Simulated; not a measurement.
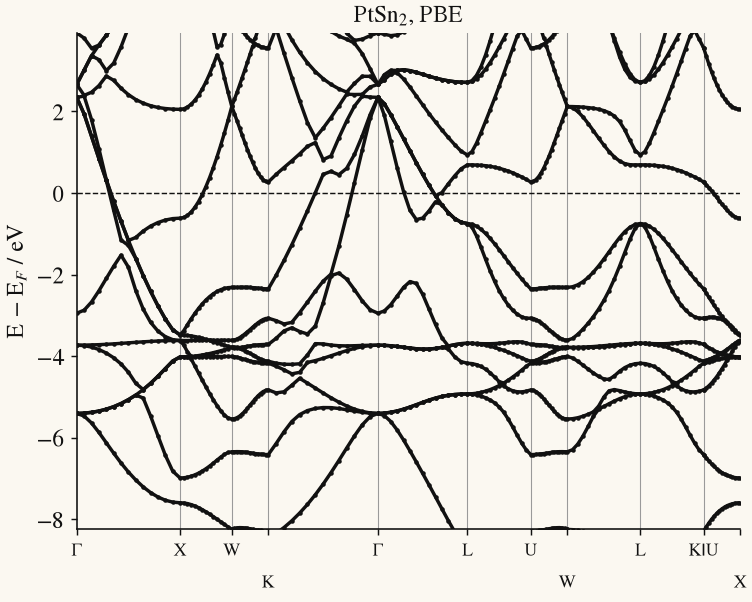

What does this figure show?

Band structure of fluorite-type PtSn2, space group Fm-3m (No. 225), 3 atoms in the primitive cell (cubic a = 6.425 Å). Computed with an electronic-structure code: PBE, built-in PAW, no spin polarisation, no spin-orbit coupling, 7×7×7 k mesh, 420 eV cutoff, Fermi-Dirac smearing of 0.05 eV. Energies are counted from the Fermi level.

A metal: bands cross the Fermi level along this path. At X the nearest levels lie 0.62 eV below and 2.05 eV above the Fermi level.

Spin-orbit coupling is left out, which matters for Pt and Sn. The cell is at 7 GPa in this functional. Bands are joined in order of energy, so crossings between the computed points show as kinks or gaps.

Time and hardware: the PBE band structure behind this (3 atoms in its input) took 6.3 s of wall time on 2 threads of Arm Neoverse V2, with a peak memory of 0.39 GiB. The host was shared, so the time is rough. The program was a development build.
